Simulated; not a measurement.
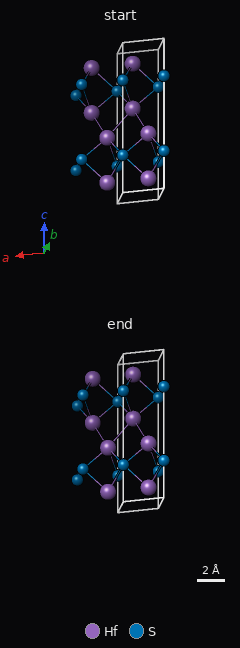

The structure of a crystal of Hf$_{2}$S (set up in P6_3/mmc) before (top) and after (bottom) a relaxation, at one scale.

A ball-and-stick model of the cell of the calculation, repeated 2 × 1 × 1 with one cell outlined, seen from a free direction.

Method: DFT LDA, scalar-relativistic, plane waves, PAW.

Input
```yaml
crystal:
  lattice:
    - [3.3742737662, 0.0, 0.0]
    - [-1.6871368831, 2.9222068008, 0.0]
    - [0.0, 0.0, 11.71740703]
  atoms:
    - { symbol: Hf, position: [0.66666667, 0.33333333, 0.89981164] }
    - { symbol: Hf, position: [0.33333333, 0.66666667, 0.39981164] }
    - { symbol: Hf, position: [0.66666667, 0.33333333, 0.60018836] }
    - { symbol: Hf, position: [0.33333333, 0.66666667, 0.10018836] }
    - { symbol: S, position: [0.0, 0.0, 0.75] }
    - { symbol: S, position: [0.0, 0.0, 0.25] }
basis:
  ecutwfc: 420
kpoints:
  mp_grid: { grid: [12, 12, 4] }
hamiltonian:
  xc: lda
scf:
  occupations: { method: gaussian, width: 0.1 }
output:
  forces: true
  stress: true
  eigenvalues: true
relax:
  adjacent_minimum: "off"
  f_tol: 0.005
  max_steps: 80
  cell: { stress_tol: 0.05 }
```

Command:
```bash
dft run input.yaml --threads 2 --pin off --max-ram 5120MiB --backend cpu --events-out ev --progress --plain --runs-dir out
```

What changed between the two?

Answer. The largest moves relative to the cell, 0.012 Å, are those of Hf1, Hf2, Hf3 and Hf4. Hf2 goes along −c. S stays in place. The drawn cell changes as follows: a = b 3.374 → 3.319 Å (−1.6 %), c 11.717 → 11.563 Å (−1.3 %); the volume changes by −4.5 %. Near-neighbour distances that change, for instance: Hf1–Hf3 3.511 → 3.440 Å, Hf1–Hf1 3.374 → 3.319 Å, Hf1–S5 2.622 → 2.575 Å, Hf1–Hf4 3.051 → 3.026 Å. The space group stays P6_3/mmc (No. 194). Over 4 accepted moves (6 points after the start) the energy falls by 18.6 meV per atom. The largest force component goes from 0.17 to 0.0038 eV/Å. The pressure goes from −6.34 to −0.01 GPa. The line search rejected the trial step at point 1 of the run, counted from 0. The SCF was repeated once at an unchanged geometry on a basis and grid sized afresh for the cell, which shifted the energy by 0.2 meV per atom at most.

Cost: a run of the LDA cell relaxation behind this (6 atoms in its input) took 86 s (wall time) on 2 threads of Intel Xeon Platinum 8375C (Ice Lake), with a peak memory of 0.69 GiB. The host was shared, and the program was a development build.
